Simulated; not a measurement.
**Run report: WSi₆, single-point calculation**

- system: WSi₆ (slab, 7 atoms in the cell)
- method: DFT, PBEsol, plane waves, PAW, spin-polarised

The structure derives from a Materials Project entry. Some settings of this run were made unusual or wrong on purpose. Figures and captions count atoms from 1; the log counts them from 0 in places.

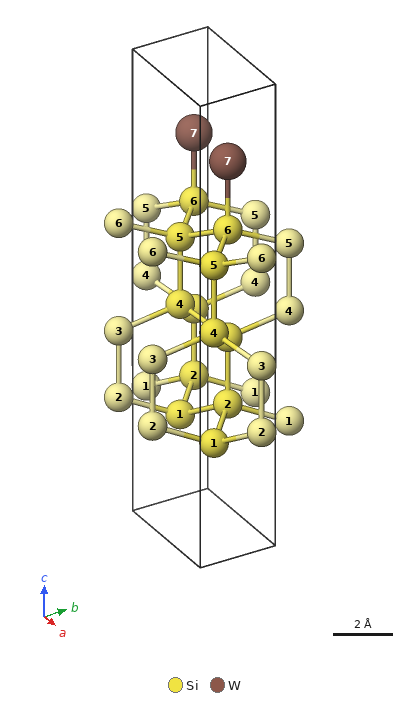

The input geometry (ball-and-stick view of the 2 × 1 repeat of the cell, with the vacuum cut short, seen slightly off an axis; neighbours outside the cell are drawn fainter; atoms are numbered from 1 in the order of the input). An atom can appear more than once, as a periodic image.

Input:
```yaml
crystal:
  lattice:
    - [3.8248883545, 0.0, 0.0]
    - [-1.9124441773, 3.3124504817, 0.0]
    - [0.0, 0.0, 26.1211317213]
  atoms:
    - { symbol: Si, position: [0.6666666667, 0.3333333333, 0.325407034] }
    - { symbol: Si, position: [0.3333333333, 0.6666666667, 0.3559122531] }
    - { symbol: Si, position: [0.3333333333, 0.6666666667, 0.44646421] }
    - { symbol: Si, position: [0.6666666667, 0.3333333333, 0.4756407863] }
    - { symbol: Si, position: [0.6666666667, 0.3333333333, 0.5672640819] }
    - { symbol: Si, position: [0.3333333333, 0.6666666667, 0.592936641] }
    - { symbol: W, position: [0.3333333333, 0.6666666667, 0.6858804833], spin: 4.0 }
basis:
  ecutwfc: 420
kpoints:
  mp_grid: { grid: [9, 9, 1] }
hamiltonian:
  xc: pbesol
scf:
  occupations: { method: gaussian, width: 0.05 }
  max_iter: 100
output:
  forces: true
  eigenvalues: true
magnetization:
  spin_polarized: true
  initial_magnetization: 40
efield:
  axis: 3
  dipole_correction: true
  ramp_width: 0.04
```

Hardware: 1 thread of Arm Neoverse V2, 24 GiB of memory available, shared host.

Command:
```bash
dft run input.yaml --threads 1 --pin off --max-ram 2560MiB --backend cpu --events-out ev --progress --plain --runs-dir out
```

The program's output:
```
Warning: where an SCF of this run starts from atoms to list the orders of its open shells, Si (sites 0, 1, 2, 3, 4, 5, from 0) starts with 2.00 μB on its 3p shell, in the place of the 6.00 μB that the deck gives it: its open shells can hold no more by Hund's first rule. To start from spheres of the given moment, type scf.initial_density.shell_occupations: []
Engine: dft, aarch64-unknown-linux-gnu
Pseudopotentials: kind: paw
Pseudopotential: Si, paw, valence charge 4, recommended cutoff 420 eV (normal), Si.paw
Pseudopotential: W, paw, valence charge 14, recommended cutoff 420 eV (normal), W.paw
Functional definition: PBEsol
  exchange = pbesol_x
  correlation = pbesol_c
Crystal: 7 atoms, lattice volume = 330.948 Å³
Basis set: ecut = 420 eV, 6459 PW (Γ), exchange–correlation on 54×54×360 points (8 copies of the dense FFT grid, shifted against one another)
Bands: 47, of which v1, the nominal top of the filled ones, is band 19 counted from 1 (18 counted from 0)
Symmetry: 6 space group operations
k-points: 12 of 81 (time reversal used)
Non-local potential: Si, projectors of the file, l = 0: 2, l = 1: 2, l = 2: 2
Non-local potential: W, projectors of the file, l = 0: 3, l = 1: 2, l = 2: 2, l = 3: 1
PAW form: soft (Blöchl's): semilocal exchange-correlation on the pseudo side does not see the compensation charge
PAW frozen core: Si, regenerated for the run's functional, and the local potential with it (the file was generated under x = pbe(κ = 0.804, μ = 0.2195149727645171), c = pbe(β = 0.06672455060314922))
PAW frozen core: W, regenerated for the run's functional, and the local potential with it (the file was generated under x = pbe(κ = 0.804, μ = 0.2195149727645171), c = pbe(β = 0.06672455060314922))
PAW one-centre angular grid: Si, 110 points (default); XC on 64 Gauss nodes
PAW one-centre angular grid: W, 590 points (default); XC on 64 Gauss nodes
Initial density: superposition of atomic densities (neutral atoms: chi_scale 0, normalization atom)
Starting moments: Σ|m| = 40 μB on 7 of 7 sites
Initial wavefunctions: pseudopotential atomic-orbital guess
Functional: x = pbesol(κ = 0.804, μ = 0.12345679012345678), c = pbesol(β = 0.046)
SCF iter   1: F=—  HF=-13967.141629 eV  |F-HF|=—  |Δ(HF+E_count)|=         —  Δρ=3.56e-2 (↑3.04e-2 ↓3.56e-2)  dr2=5.12e0  dr2_m=2.84e0  M=4.574 μB ∫|m|=4.587 μB  β_m=0.42  ethr=3.10e-3  p=0.000 e·Å  D=2.06e-7 V/Å  ΔV_dip=-0.00 eV  dr2_dipole=1.48e-1  V_vac-E_F(+/−)=5.40/5.40 eV  ⟨swp⟩=15.2  Hψ=8026  notcnv=0
Mixer restart at iter 1: flushing history
efield: sawtooth ramp at fractional position 0.9856 (placed from the atoms, in the widest stretch of the axis that holds none; the zero of the levels goes with the place), width 0.0400; the density the first Hamiltonian is built on has a dipole p = 0.000 e·Å; the dipole correction subtracts the counter field D = 2.06e-7 V/Å, which shifts the + side's vacuum level by -0.00 eV against the − side's; the planar-averaged density in the ramp window peaks in size at 8.8e-7 e/Å³
preconditioner: auto → LDOS  [metal: Δε(μ)=0.020 eV  Ē_g=10.041 eV  σ=0.050 eV  W_gap=0.22  n_scr=20 (ndim 8)  ℏωp=11.2 eV  f_vac=0.470  D(μ)=2.85/eV (n_scr^D=10)]
spin=Collinear: LDOS preconditioning applied to the charge; magnetization (m = ρ↑ − ρ↓) channel mixes plain (no charge-response kernel on spin).
SCF iter   2: F=—  HF=-13972.272147 eV  |F-HF|=—  |Δ(HF+E_count)|=    5.13e0  Δρ=2.20e-2 (↑1.89e-2 ↓2.20e-2)  dr2=1.23e0  dr2_m=1.06e0  M=4.245 μB ∫|m|=4.268 μB  β_m=0.50  ethr=3.10e-3  p=0.027 e·Å  D=1.45e-2 V/Å  ΔV_dip=-0.38 eV  dr2_dipole=3.00e-2  V_vac-E_F(+/−)=4.62/5.00 eV  ⟨swp⟩=3.3  Hψ=2154  notcnv=0  defer=151
density mixer auto → msr1: a metal under ldos (density of states about μ 1.11 of a free-electron gas's, 20 screened modes)
SCF iter   3: F=—  HF=-13976.811103 eV  |F-HF|=—  |Δ(HF+E_count)|=    4.54e0  Δρ=5.20e-3 (↑4.78e-3 ↓5.20e-3)  dr2=2.09e-1  dr2_m=4.94e-2  M=3.744 μB ∫|m|=3.827 μB  β_m=0.67  ethr=3.10e-3  p=0.031 e·Å  D=1.70e-2 V/Å  ΔV_dip=-0.45 eV  dr2_dipole=8.51e-2  V_vac-E_F(+/−)=4.15/4.59 eV  ⟨swp⟩=4.2  Hψ=2153  notcnv=0  defer=142
SCF iter   4: F=—  HF=-13977.364554 eV  |F-HF|=—  |Δ(HF+E_count)|=   5.53e-1  Δρ=1.49e-3 (↑1.49e-3 ↓1.36e-3)  dr2=5.93e-2  dr2_m=2.20e-3  M=3.771 μB ∫|m|=3.861 μB  β_m=0.80  ethr=5.50e-4  p=0.043 e·Å  D=2.37e-2 V/Å  ΔV_dip=-0.62 eV  dr2_dipole=2.56e-2  V_vac-E_F(+/−)=3.93/4.55 eV  ⟨swp⟩=2.9  Hψ=1851  notcnv=0  defer=145
SCF iter   5: F=—  HF=-13977.427954 eV  |F-HF|=—  |Δ(HF+E_count)|=   6.34e-2  Δρ=8.14e-4 (↑8.14e-4 ↓7.34e-4)  dr2=1.11e-2  dr2_m=1.15e-3  M=3.916 μB ∫|m|=4.003 μB  β_m=0.72  ethr=1.56e-4  p=0.058 e·Å  D=3.17e-2 V/Å  ΔV_dip=-0.83 eV  dr2_dipole=2.44e-4  V_vac-E_F(+/−)=3.75/4.58 eV  ⟨swp⟩=3.8  Hψ=2052  notcnv=0  defer=149
SCF iter   6: F=—  HF=-13977.428797 eV  |F-HF|=—  |Δ(HF+E_count)|=   8.43e-4  Δρ=5.54e-4 (↑3.92e-4 ↓5.54e-4)  dr2=6.18e-3  dr2_m=5.68e-4  M=3.971 μB ∫|m|=4.058 μB  β_m=0.86  ethr=2.91e-5  p=0.058 e·Å  D=3.15e-2 V/Å  ΔV_dip=-0.82 eV  dr2_dipole=2.55e-3  V_vac-E_F(+/−)=3.79/4.61 eV  ⟨swp⟩=2.4  Hψ=1873  notcnv=0  defer=149
SCF iter   7: F=—  HF=-13977.430278 eV  |F-HF|=—  |Δ(HF+E_count)|=   1.48e-3  Δρ=3.19e-4 (↑1.80e-4 ↓3.19e-4)  dr2=4.98e-3  dr2_m=1.46e-4  M=4.010 μB ∫|m|=4.101 μB  β_m=0.93  ethr=1.63e-5  p=0.060 e·Å  D=3.29e-2 V/Å  ΔV_dip=-0.86 eV  dr2_dipole=3.05e-3  V_vac-E_F(+/−)=3.78/4.64 eV  ⟨swp⟩=2.5  Hψ=1676  notcnv=0  defer=149
SCF iter   8: F=—  HF=-13977.430520 eV  |F-HF|=—  |Δ(HF+E_count)|=   2.42e-4  Δρ=1.33e-4 (↑8.46e-5 ↓1.33e-4)  dr2=1.72e-3  dr2_m=2.37e-5  M=4.022 μB ∫|m|=4.115 μB  β_m=0.93  ethr=1.31e-5  p=0.060 e·Å  D=3.28e-2 V/Å  ΔV_dip=-0.86 eV  dr2_dipole=1.07e-3  V_vac-E_F(+/−)=3.79/4.65 eV  ⟨swp⟩=1.9  Hψ=1322  notcnv=0  defer=149
SCF iter   9: F=—  HF=-13977.430518 eV  |F-HF|=—  |Δ(HF+E_count)|=   2.16e-6  Δρ=5.62e-5 (↑3.44e-5 ↓5.62e-5)  dr2=4.55e-4  dr2_m=3.15e-6  M=4.024 μB ∫|m|=4.118 μB  β_m=0.82  ethr=4.53e-6  p=0.060 e·Å  D=3.26e-2 V/Å  ΔV_dip=-0.85 eV  dr2_dipole=2.54e-4  V_vac-E_F(+/−)=3.79/4.64 eV  ⟨swp⟩=1.9  Hψ=1262  notcnv=0  defer=149
SCF iter  10: F=—  HF=-13977.430505 eV  |F-HF|=—  |Δ(HF+E_count)|=   1.34e-5  Δρ=1.84e-5 (↑1.51e-5 ↓1.84e-5)  dr2=1.16e-5  dr2_m=2.55e-7  M=4.024 μB ∫|m|=4.118 μB  β_m=0.81  ethr=1.20e-6  p=0.059 e·Å  D=3.25e-2 V/Å  ΔV_dip=-0.85 eV  dr2_dipole=8.65e-8  V_vac-E_F(+/−)=3.79/4.64 eV  ⟨swp⟩=1.9  Hψ=1251  notcnv=0  defer=149
SCF iter  11: F=—  HF=-13977.430506 eV  |F-HF|=—  |Δ(HF+E_count)|=   1.76e-6  Δρ=5.30e-6 (↑5.30e-6 ↓4.57e-6)  dr2=9.09e-7  dr2_m=2.20e-8  M=4.024 μB ∫|m|=4.118 μB  β_m=0.82  ethr=3.06e-8  p=0.059 e·Å  D=3.24e-2 V/Å  ΔV_dip=-0.85 eV  dr2_dipole=4.44e-7  V_vac-E_F(+/−)=3.79/4.64 eV  ⟨swp⟩=2.1  Hψ=1543  notcnv=0  defer=149
SCF iter  12: F=—  HF=-13977.430507 eV  |F-HF|=—  |Δ(HF+E_count)|=   2.62e-7  Δρ=1.66e-6 (↑1.66e-6 ↓1.04e-6)  dr2=2.11e-8  dr2_m=3.30e-9  M=4.024 μB ∫|m|=4.118 μB  β_m=0.89  ethr=2.39e-9  p=0.059 e·Å  D=3.24e-2 V/Å  ΔV_dip=-0.85 eV  dr2_dipole=2.90e-12  V_vac-E_F(+/−)=3.79/4.64 eV  ⟨swp⟩=1.7  Hψ=1242  notcnv=0  defer=149
SCF iter  13: F=-13977.430507 eV  HF=-13977.430507 eV  |F-HF|=1.96e-10  |Δ(HF+E_count)|=   4.68e-8  Δρ=3.95e-7 (↑3.95e-7 ↓3.71e-7)  dr2=5.21e-9  dr2_m=2.42e-10  M=4.024 μB ∫|m|=4.118 μB  ethr=5.56e-11  p=0.059 e·Å  D=3.24e-2 V/Å  ΔV_dip=-0.85 eV  dr2_dipole=1.85e-10  V_vac-E_F(+/−)=3.79/4.64 eV  ⟨swp⟩=15.3  Hψ=6752  notcnv=0
SCF 1 converged in 13 iterations: F = -13977.430507 eV  dr2 = 5.21e-9
  greatest PAW one-centre occupation: 1.000 electrons in one spin orbital (limit 2), on the W atom at site 6 (counted from 0), in its partial waves of l = 0
```

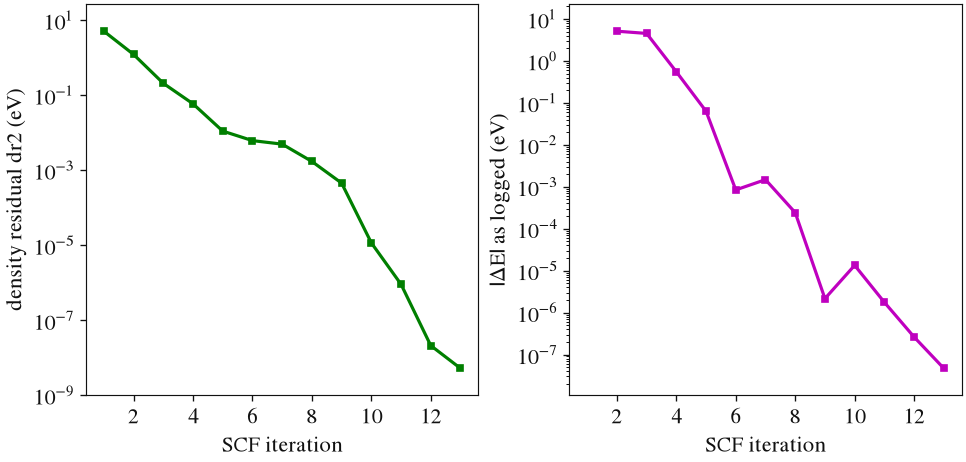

Convergence of the self-consistent field: density residual dr2 and size of the energy change against the SCF iteration. The residual falls at every step.

```
SCF converged after 13 iterations
Magnetization: 4.0236 μB (21.0118 up, 16.9882 down)
Absolute magnetization: 4.1203 μB (∫|ρ↑−ρ↓|, with the PAW one-centre terms)
Spin contamination: 0.0506 ħ² per cell (⟨S²⟩ above its minimum at these occupations)
Per-site moments (μB) at R_I (Å): [(0.21782189111945155, 0.9684117030006764), (0.03460992080947058, 0.9684117030006764), (0.05044903015014417, 0.9636467156920722), (0.028741295277889198, 0.9636467156920722), (0.051128133560745366, 0.9519986776602718), (-0.021486645363876195, 0.9519986776602718), (1.6881751603886486, 1.001466818303338)]
Free energy (F): -13977.430507 eV
Harris-Foulkes:  -13977.430507 eV  (|F-HF|=1.96e-10)
Internal energy: -13977.426987 eV  (E = F + TS)
E sigma→0 (E₀):  -13977.428747 eV
Entropy (-TS):   -0.003519 eV (-0.503 meV/atom)
Fermi energy:    0.900545 eV
Dipole field:    D = 0.032352 V/Å  (p = 0.059170 e·Å, saw-weighted, corrected)
Work function:   Φ+ = 3.7931 eV   Φ− = 4.6381 eV
Levels:          The Fermi level and band energies are counted from a zero that moves with the ramp; work functions are not
--- Per-component energies (eV) ---
  E_band       = -473.461832
  E_kinetic    = 682.189307
  E_local      = -14549.855802  (includes V_loc(G=0)·N_el)
  E_nonlocal   = 165.253386
  E_hartree    = 6941.041459
  E_xc         = -585.341563
  E_vxc        = -509.161973  (∫ρ·V_xc dr)
  E_paw        = -11430.426853  (= ΣΔE_a)
  E_vpaw       = -142.745551  (= ΣTr[D̂ρ^β])
  E_aug_tail   = -0.000025  (compensation charges beyond the density's cutoff)
  E_efield     = 0.000957  (sawtooth field / dipole correction)
  E_vefield    = -1.216996  (∫n·V_field dr)
  E_ewald      = 4799.300990
  E_core_change = 0.411156  (= ΣΔE_core)
  E_smearing   = -0.003519  (= −TS)
  E_closure    = -0.000000  (closes the sum)
  Σ components = -13977.430507   (vs F -13977.430507, Δ=0.00e0)
--- Forces (eV/Å), atoms counted from 1 ---
  atom   1  Si    -0.00000000    -0.00000000     0.44203429
  atom   2  Si    -0.00000000     0.00000000    -0.64636467
  atom   3  Si     0.00000000     0.00000000    -0.02412392
  atom   4  Si     0.00000000    -0.00000000     0.18687290
  atom   5  Si    -0.00000000    -0.00000000    -0.64851193
  atom   6  Si     0.00000000     0.00000000     0.69143752
  atom   7  W      0.00000000     0.00000000    -0.00136026
  max |Σ_I F_I| component: 1.61e-5 eV/Å
--- Band table (eV; the first three rows and the last of 24) ---
  k-point 0 ↑: bands = ["-73.6617", "-38.0495", "-38.0495", "-37.9211", "-11.0471", "-10.3038", "-9.3547", "-5.5000", "-3.9346", "-2.5279", "-0.9443", "-0.5961", "-0.5961", "-0.1122", "-0.1122", "0.0965", "0.0965", "0.4706", "0.5715", "0.5715", "1.0735", "1.0735", "1.4823", "2.1868", "3.1929", "3.3508", "3.3508", "3.9469", "4.1302", "4.1302", "4.6591", "4.8648", "4.8648", "5.1172", "5.6378", "6.6390", "6.9751", "7.5400", "7.5400", "8.1732", "8.5981", "8.7232", "9.1115", "9.1141", "9.1141", "10.0227", "10.2242"]
  k-point 1 ↑: bands = ["-73.6616", "-38.0531", "-38.0505", "-37.9207", "-10.9024", "-10.1592", "-9.2083", "-5.4142", "-3.8214", "-2.4586", "-1.5457", "-1.1525", "-0.8795", "-0.8401", "-0.3498", "-0.1902", "0.0022", "0.2246", "0.3157", "0.3504", "0.8954", "0.9527", "1.6101", "2.6759", "3.4686", "3.6896", "3.8231", "4.2283", "4.4100", "4.6397", "4.7841", "5.1529", "5.3144", "5.3946", "5.8704", "6.4216", "6.6812", "7.2804", "7.3361", "7.9050", "8.6202", "8.8297", "8.9441", "9.2348", "9.5420", "9.8489", "9.9614"]
  k-point 2 ↑: bands = ["-73.6614", "-38.0623", "-38.0529", "-37.9197", "-10.4753", "-9.7331", "-8.7755", "-5.2984", "-3.7785", "-3.1544", "-2.4851", "-2.2753", "-1.6518", "-1.3293", "-0.8203", "-0.6325", "-0.1787", "-0.1107", "-0.0322", "0.5600", "0.7679", "0.7858", "1.7514", "2.3923", "2.9333", "3.7711", "4.6251", "4.7126", "4.8892", "5.2742", "5.7956", "5.8072", "6.0763", "6.2106", "6.5173", "6.6781", "7.1684", "7.1696", "7.4220", "7.6210", "7.9412", "8.4055", "8.4230", "9.2854", "9.7800", "9.9665", "10.1179"]
  k-point 11 ↓: bands = ["-72.6672", "-36.7221", "-36.7221", "-36.5806", "-7.8695", "-7.7969", "-6.9760", "-6.4134", "-5.8468", "-5.7910", "-4.0307", "-3.3799", "-2.6100", "-1.9090", "-1.8524", "-0.8359", "1.0034", "1.1226", "1.3554", "1.4893", "1.8830", "2.9361", "3.0900", "3.6795", "4.6069", "4.8227", "4.8625", "6.0447", "6.0456", "6.6255", "6.8775", "7.0022", "7.2015", "7.3580", "7.3833", "7.9686", "8.0708", "8.4686", "8.4732", "8.6328", "8.7061", "9.0306", "9.0509", "9.1871", "9.8585", "9.8647", "10.0313"]
```

What the run reported:

```csv
quantity,value
outcome,converged
electrons treated,38
free energy,−13977.4305 eV
Fermi energy,0.901 eV
gap on the k-point mesh,none (metallic)
net moment of the cell,4.02 μB
integrated absolute moment,4.12 μB
largest force (length of the vector),0.691 eV/Å
wall time,43 s
peak memory,0.66 GiB
```

The input was spoiled on purpose: a spin that needn't suit the system (`magnetization`). The run converged; whether the setting changed the result can't be told without a sound run beside it.
